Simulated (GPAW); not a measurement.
AgO

The calculation's input:

```
from ase import Atoms
from ase.dft.bandgap import bandgap
from ase.io import write
from ase.units import Bohr, GPa
from gpaw import GPAW, PW
from gpaw.elf import elf_from_dft_calculation

atoms = Atoms(['Ag', 'O'],
              cell=[[0.0, 2.408, 2.408],
                    [2.408, 0.0, 2.408],
                    [2.408, 2.408, 0.0]],
              scaled_positions=[[0.0, 0.0, 0.0],
                                [0.75, 0.75, 0.75]],
              pbc=True)

calc = GPAW(mode=PW(800),
            xc='PBE',
            kpts={'size': (10, 10, 10), 'gamma': True},
            occupations={'name': 'fermi-dirac', 'width': 0.05},
            nbands=22,
            convergence={'density': 1e-05, 'energy': 1e-05},
            maxiter=150,
            txt='gpaw.txt')
atoms.calc = calc
energy = atoms.get_potential_energy()
forces = atoms.get_forces()
stress = atoms.get_stress()
calc.write('gs.gpw')
write('result.traj', atoms)
print(f'Energy: {energy:.6f} eV')
print('Forces (eV/A):')
print(forces.round(4))
print('Stress (GPa):', (stress / GPa).round(3))
print('Fermi level:', round(calc.get_fermi_level(), 4), 'eV')
print(f'Gap: {bandgap(calc)[0]:.4f} eV, direct: {bandgap(calc, direct=True)[0]:.4f} eV')

# fields on the real-space grid
write('density.cube', atoms, data=calc.get_pseudo_density() * Bohr**3)
write('potential.cube', atoms, data=calc.get_electrostatic_potential())
write('elf.cube', atoms, data=elf_from_dft_calculation(calc).data)
```

Launched as:

```sh
OMP_NUM_THREADS=1 python run.py
```

Below, planes, directions and counts refer to the conventional cell (a = 4.82 Å, b = 4.82 Å, c = 4.82 Å, α = 90.00°, β = 90.00°, γ = 90.00°).

Space group F-43m; computed pressure about 18 GPa in this cell.

These are results of Kohn-Sham DFT of a periodic cell, PBE, GPAW PAW data sets (gpaw-data 1.2.1) (GPAW), not measurements.

Question: What will maps of the valence pseudo-density and electron localisation function show?

Answer: Ag–O (2.09 Å): ρ at the midpoint is about 0.67 e/Å³; the ELF peaks at about 0.85 in the valence shell of O, 0.6 Å from its nucleus, and drops to about 0.20 between the two atoms; no localised pair shows between them.

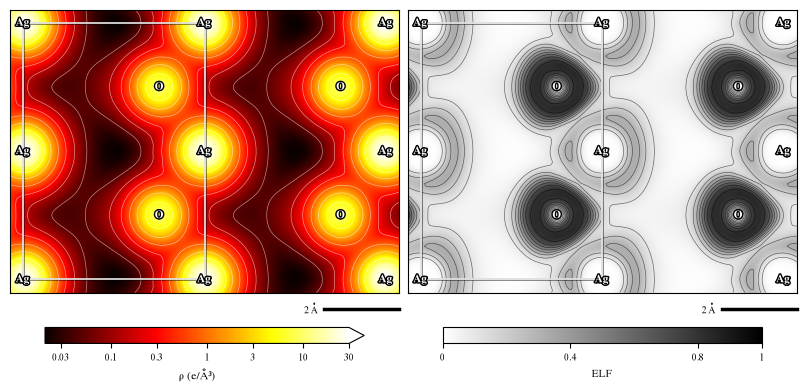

Computed valence pseudo-density and electron localisation function on the (110) plane of the conventional cell, in this order. 

In a PAW calculation such maps are meaningful between the atoms, not at the nuclei.

Timing: a run of the PBE single point behind this (2 atoms in its input) took 28 s of wall time on one thread of Intel Xeon 6975P-C (Granite Rapids). The host was shared with other jobs.
